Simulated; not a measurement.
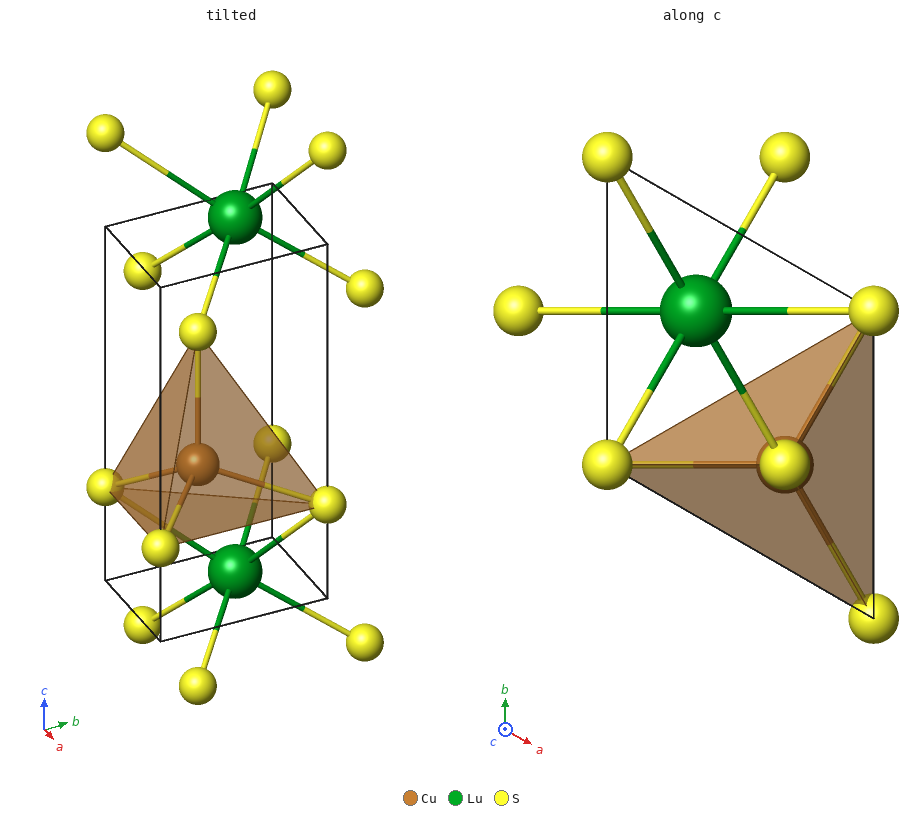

A polyhedral rendering, viewed slightly off an axis and along the c axis. Lines trace the edges of the conventional unit cell. Some atoms of the next cells are drawn as well.

LuCuS2, space group P3m1 (No. 156), a = 3.88 Å, b = 3.88 Å, c = 6.17 Å, α = 90.00°, β = 90.00°, γ = 120.00°.

Results below were computed with DFT PBE+U, scalar-relativistic, plane waves, PAW; the settings were an energy cutoff of 420 eV, 9×9×4 k-mesh, Gaussian smearing of 0.02 eV, U_eff = 4.00 eV on Cu d, no spin polarisation.

What is the electronic character?

A semiconductor at this level, with a gap of 1.86 eV on the k-mesh (the true edges may lie between mesh points, so the gap can be somewhat smaller).

Source of the structure: a structure listed in the Materials Project. This is the structure after a relaxation with DFT PBE+U, scalar-relativistic, plane waves, PAW.

The PBE+U cell relaxation behind this (4 atoms in its input) took 20 s of wall time on 8 threads of Arm Neoverse V1, with a peak memory of 0.62 GiB. The host was shared with other jobs. The program was a development build.
